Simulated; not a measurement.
Single-point calculation, with input and output: CO$_{2}$

The run: single-point calculation of CO$_{2}$ (Cmce, 6 atoms in the cell). Method and program: DFT, PBE, plane waves, PAW, no spin polarisation.

The structure derives from a Materials Project entry. The geometry comes from this level: r2scan-rvv10. It belongs to a series of runs on one base structure; here: basis.ecutwfc = 900. Figures and captions count atoms from 1; the log counts them from 0 in places.

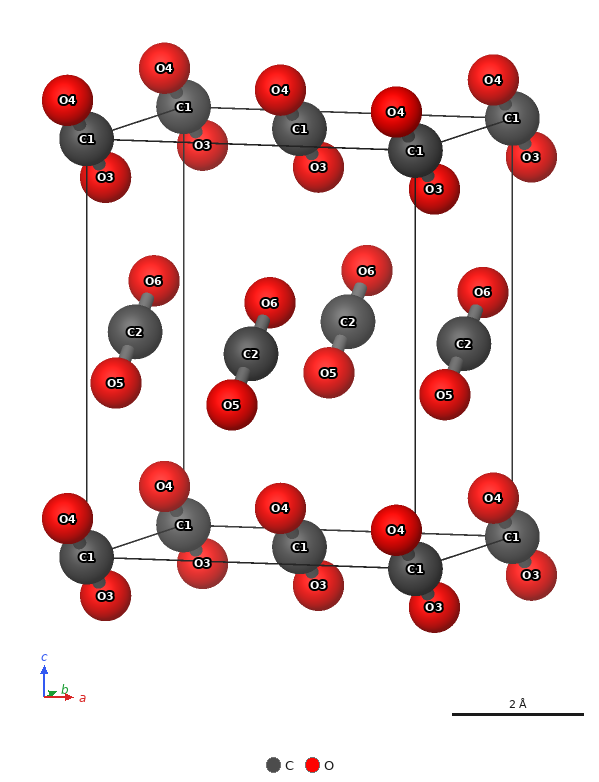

Figure 1. The structure as given in the input (ball-and-stick view of the cell 2 times as large as that of the calculation, set on its symmetry axes, seen slightly off an axis; atoms are numbered from 1 in the order of the input).

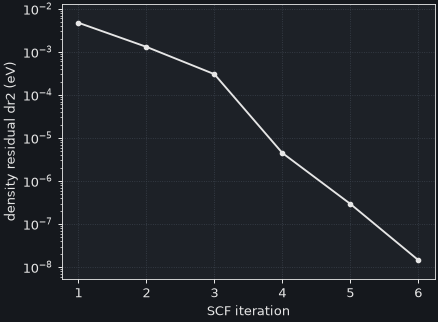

Figure 2. Convergence of the self-consistent field: density residual dr2 against the SCF iteration. The residual falls at every step.

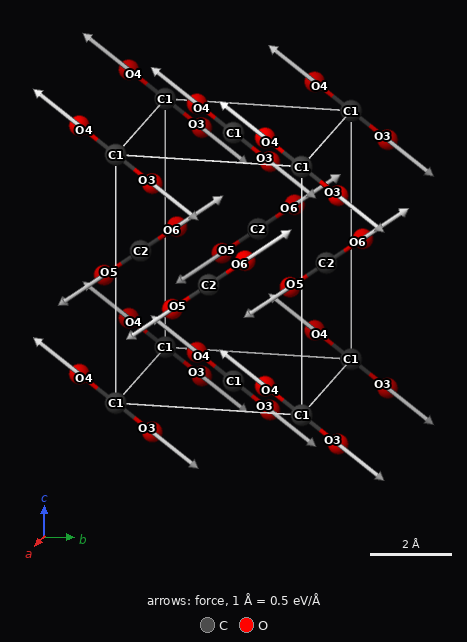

Figure 3. Forces on the atoms as white arrows (ball-and-stick view of the cell 2 times as large as that of the calculation, set on its symmetry axes, seen slightly off an axis; atoms are numbered from 1 in the order of the input). The largest act on all 4 O atoms (0.74 eV/Å). The geometry is not a stationary point of this energy.

The input that produced these results follows, with the program's output.

### The input
```yaml
crystal:
  lattice:
    - [2.6429049853, -2.3798751837, 0.0]
    - [2.6429049853, 2.3798751837, 0.0]
    - [0.0, 0.0, 6.4270279489]
  atoms:
    - { symbol: C, position: [0.0, 0.0, 0.0] }
    - { symbol: C, position: [0.5, 0.5, 0.5] }
    - { symbol: O, position: [0.8037318635, 0.1962681365, 0.8928652631] }
    - { symbol: O, position: [0.1962681365, 0.8037318635, 0.1071347369] }
    - { symbol: O, position: [0.6962681365, 0.3037318635, 0.3928652631] }
    - { symbol: O, position: [0.3037318635, 0.6962681365, 0.6071347369] }
kpoints:
  mp_grid: { grid: [6, 6, 4] }
hamiltonian:
  xc: pbe
scf:
  occupations: { method: fixed }
  n_extra_bands: 5
output:
  forces: true
  stress: true
  eigenvalues: true
basis:
  ecutwfc: 900
```

Launched with:
```bash
dft run input.yaml --threads 4 --pin off --max-ram 4608MiB --backend cpu --events-out ev --progress --plain --runs-dir out
```

### Output
```
scf.n_extra_bands = 5 over 16 filled bands (N_el = 32.0): the run solves 21 bands
Engine: dft, aarch64-unknown-linux-gnu
Pseudopotentials: kind: paw
Pseudopotential: C, paw, valence charge 4, recommended cutoff 420 eV (normal), C.paw
Pseudopotential: O, paw, valence charge 6, recommended cutoff 420 eV (normal), O.paw
Functional definition: PBE
  parameter kappa = 0.804
  parameter beta = 0.06672455060314922
  exchange = pbe_x(kappa = kappa, mu = beta*pi^2/3)
  correlation = pbe_c(beta = beta)
Crystal: 6 atoms, lattice volume = 80.849 Å³
Basis set: ecut = 900 eV, 4981 PW (Γ), exchange–correlation on 72×72×128 points (8 copies of the dense FFT grid, shifted against one another)
Bands: 21, of which v1, the nominal top of the filled ones, is band 16 counted from 1 (15 counted from 0)
Symmetry: 8 space group operations
Space group: Cmce (ITA 64), of the structure as read, at distance tolerance 4.3e-5 Å
k-points: 39 of 144
Non-local potential: C, projectors of the file, l = 0: 2, l = 1: 2, l = 2: 1
Non-local potential: O, projectors of the file, l = 0: 2, l = 1: 2, l = 2: 1
PAW form: soft (Blöchl's): semilocal exchange-correlation on the pseudo side does not see the compensation charge
PAW one-centre angular grid: C, 110 points (default); XC on 64 Gauss nodes
PAW one-centre angular grid: O, 110 points (default); XC on 64 Gauss nodes
Initial density: superposition of atomic densities (neutral atoms: chi_scale 0, normalization atom), corrected by the library's trained network
Initial wavefunctions: pseudopotential atomic-orbital guess
Functional: x = pbe(κ = 0.804, μ = 0.2195149727645171), c = pbe(β = 0.06672455060314922)
SCF iter   1: F=—  HF=-2769.690262 eV  |F-HF|=—  |Δ(HF+E_count)|=         —  Δρ=4.16e-3  dr2=4.75e-3  ethr=1.77e-3  ⟨swp⟩=4.4  Hψ=3482  notcnv=0  defer=54
preconditioner: auto → none  [insulator: Δε(μ)=6.688 eV  Ē_g=15.870 eV  n_scr=16 (ndim 8)  ℏωp=23.4 eV  f_vac=0.127  ε∞_Penn≈3.2]
SCF iter   2: F=—  HF=-2769.692024 eV  |F-HF|=—  |Δ(HF+E_count)|=   1.76e-3  Δρ=2.04e-3  dr2=1.31e-3  ethr=1.48e-5  ⟨swp⟩=2.4  Hψ=1855  notcnv=0  defer=117
SCF iter   3: F=—  HF=-2769.692454 eV  |F-HF|=—  |Δ(HF+E_count)|=   4.30e-4  Δρ=1.01e-3  dr2=3.04e-4  ethr=4.10e-6  ⟨swp⟩=2.0  Hψ=1469  notcnv=0  defer=117
SCF iter   4: F=—  HF=-2769.692751 eV  |F-HF|=—  |Δ(HF+E_count)|=   2.97e-4  Δρ=1.36e-4  dr2=4.49e-6  ethr=9.50e-7  ⟨swp⟩=2.0  Hψ=1325  notcnv=0  defer=112
SCF iter   5: F=—  HF=-2769.692781 eV  |F-HF|=—  |Δ(HF+E_count)|=   3.08e-5  Δρ=4.10e-5  dr2=2.95e-7  ethr=1.40e-8  ⟨swp⟩=2.0  Hψ=1404  notcnv=0  defer=39
SCF iter   6: F=-2769.692782 eV  HF=-2769.692782 eV  |F-HF|=1.10e-8  |Δ(HF+E_count)|=   9.06e-7  Δρ=8.02e-6  dr2=1.46e-8  ethr=3.13e-10  ⟨swp⟩=10.5  Hψ=4137  notcnv=0
SCF 1 converged in 6 iterations: F = -2769.692782 eV  dr2 = 1.46e-8
  greatest PAW one-centre occupation: 0.885 electrons in one spin orbital (limit 2), on the O atom at site 5 (counted from 0), in its partial waves of l = 0
SCF converged after 6 iterations
Free energy (F): -2769.692782 eV
Harris-Foulkes:  -2769.692782 eV  (|F-HF|=1.10e-8)
Internal energy: -2769.692782 eV  (E = F + TS)
E sigma→0 (E₀):  -2769.692782 eV
Fermi energy:    -1.239946 eV
--- Per-component energies (eV) ---
  E_band       = -278.454359
  E_kinetic    = 872.969736
  E_local      = -2287.729793  (includes V_loc(G=0)·N_el)
  E_nonlocal   = 251.255311
  E_hartree    = 764.073372
  E_xc         = -383.462676
  E_vxc        = -484.678030  (∫ρ·V_xc dr)
  E_paw        = -832.471681  (= ΣΔE_a)
  E_vpaw       = -158.415377  (= ΣTr[D̂ρ^β])
  E_aug_tail   = 0.000291  (compensation charges beyond the density's cutoff)
  E_ewald      = -1154.327343
  E_smearing   = -0.000000  (= −TS)
  E_closure    = -0.000000  (closes the sum)
  Σ components = -2769.692782   (vs F -2769.692782, Δ=0.00e0)
--- Forces (eV/Å), atoms counted from 1 ---
  atom   1  C      0.00000000     0.00000000     0.00000000
  atom   2  C      0.00000000     0.00000000    -0.00000000
  atom   3  O      0.00000000     0.59744719    -0.44011206
  atom   4  O     -0.00000000    -0.59744719     0.44011206
  atom   5  O     -0.00000000    -0.59744719    -0.44011206
  atom   6  O      0.00000000     0.59744719     0.44011206
  max |Σ_I F_I| component: 2.22e-16 eV/Å
--- Stress (GPa, compression-positive) ---
        2.628041       0.000000       0.000000
        0.000000       7.017848       0.000000
        0.000000       0.000000       5.003771
  P = ⅓ Tr σ = 4.8832 GPa (48.832 kbar)
--- Band table (eV; the first three rows and the last of 39) ---
  k-point 0: bands = ["-22.1347", "-21.9402", "-20.9310", "-20.8504", "-6.5986", "-6.5778", "-6.4231", "-5.4454", "-4.8715", "-4.8141", "-4.7819", "-4.7780", "-2.2744", "-2.2365", "-1.8916", "-1.7971", "5.4665", "5.9109", "6.5348", "6.6454", "7.6046"]
  k-point 1: bands = ["-22.1086", "-21.9716", "-20.9164", "-20.8598", "-6.7311", "-6.6654", "-6.0847", "-5.3893", "-4.9338", "-4.8704", "-4.8594", "-4.7961", "-2.2194", "-2.1672", "-1.9490", "-1.8523", "5.7653", "6.0113", "6.5288", "6.7131", "7.4237"]
  k-point 2: bands = ["-22.0427", "-22.0427", "-20.8856", "-20.8856", "-6.7575", "-6.7575", "-5.5984", "-5.5984", "-4.9997", "-4.9997", "-4.8287", "-4.8287", "-2.0854", "-2.0854", "-2.0034", "-2.0034", "6.2621", "6.2621", "6.5986", "6.5986", "7.1318"]
  k-point 38: bands = ["-21.8213", "-21.8213", "-20.9783", "-20.9783", "-6.9730", "-6.9730", "-6.1130", "-6.1130", "-5.4609", "-5.4609", "-5.3254", "-5.3254", "-1.9547", "-1.9547", "-1.5444", "-1.5444", "7.2234", "7.2234", "7.7434", "7.7434", "10.1346"]
```

### Key numbers

- outcome: converged
- space group (tolerance 0.01 Å): Cmce (64)
- electrons treated: 32
- free energy: −2769.6928 eV
- Fermi energy: −1.240 eV
- gap on the k-point mesh: 6.71 eV
- pressure: 4.88 GPa
- largest force (length of the vector): 0.742 eV/Å
- hardware: 4 threads of Arm Neoverse N1, 98 GiB of memory available, shared host
- wall time: 4.8 s (CPU time 18 s)
- peak memory: 0.56 GiB

### Remarks

Settings noted for this run: basis.ecutwfc = 900.
